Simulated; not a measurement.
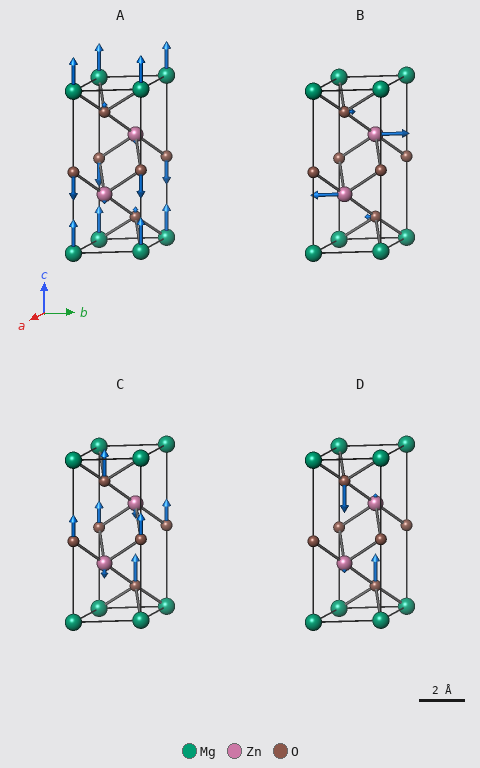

Four optical modes of crystalline MgZn$_{2}$O$_{3}$ at the zone centre, in no order (one member of each degenerate set). Displacements are drawn as blue arrows; their common scale and sign are arbitrary. Style: ball-and-stick. Shown: the cell of the calculation, slightly off an axis.

Theory: DFT PBE, scalar-relativistic, plane waves, PAW. Settings: plane-wave cutoff 420 eV; k-point mesh 12 × 12 × 4; occupations fixed; no spin polarisation.

Frequencies are those without the non-analytic (LO–TO) term.

Order them from the lowest to the highest frequency (imaginary ones first).

B (109 cm⁻¹), C (251 cm⁻¹), A (351 cm⁻¹), D (526 cm⁻¹). B, E_g: The Mg and O (1b) atoms stay at rest; all motion is along b; atoms of one kind move against one another, with no net shift of any sublattice; the kinetic energy is shared as Zn 99 %, O 1 %. C, A₂u: The Mg atoms hardly move; the O (2d) and O (1b) sublattices move against the Zn sublattice, along c; the kinetic energy is shared as O 74 %, Zn 26 %. A, A₂u: The Mg and O (2d) sublattices move against the O (1b) and Zn sublattices, along c; the kinetic energy is shared as Mg 61 %, O 34 %, Zn 5 %. D, A₁g: The Mg and O (1b) atoms stay at rest; all motion is along c; atoms of one kind move against one another, with no net shift of any sublattice; the kinetic energy is shared as O 93 %, Zn 7 %.

The PBE phonon run behind this took 10 min on one thread of AMD EPYC 7R43 (Zen 3), with a peak memory of 1.6 GiB. Command: `dft run input.yaml --threads 1 --pin off --max-ram 2560MiB --backend cpu --events-out ev --progress --plain --runs-dir out`. The host was shared, so the time is rough. The program was a development build.
